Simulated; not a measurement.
System: TiCo3.

```xyz
4
Lattice="3.5282 0.0000 0.0000 0.0000 3.5282 0.0000 0.0000 0.0000 3.5282" Properties=species:S:1:pos:R:3 pbc="T T T"
Ti    0.0000    0.0000    0.0000
Co    0.0000    1.7641    1.7641
Co    1.7641    0.0000    1.7641
Co    1.7641    1.7641    0.0000
```

Space group Pm-3m; spin-polarised.

Method: DFT PBEsol, scalar-relativistic, plane waves, PAW.

What will maps of the valence pseudo-density and electron localisation function show?

Ti–Co (2.49 Å): the density is about 0.33 e/Å³ at the midpoint; the ELF is about 0.20 at the midpoint (no localised pair shows between them).
Bader's partition of the density gives Ti +1.26 and Co −0.42 e.

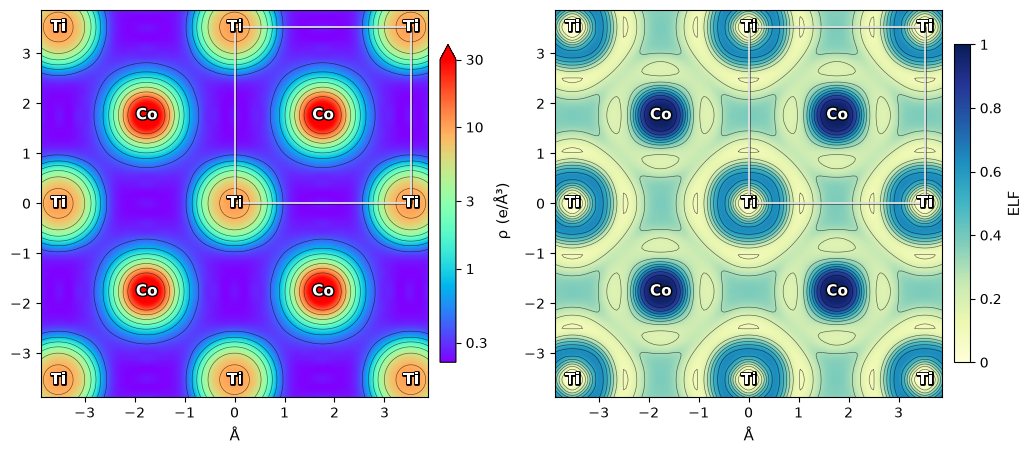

Computed valence pseudo-density and electron localisation function on the (001) plane of the conventional cell, in this order. 

The density is the valence pseudo-density of a PAW calculation; it isn't the true density close to the nuclei.

Run time: a run of the calculation behind this (4 atoms in its input, 2 SCF iterations) needed 66 s on one thread of Intel Xeon Platinum 8375C (Ice Lake), with a peak memory of 0.64 GiB. The host was shared, so the time is rough. The program was a development build.
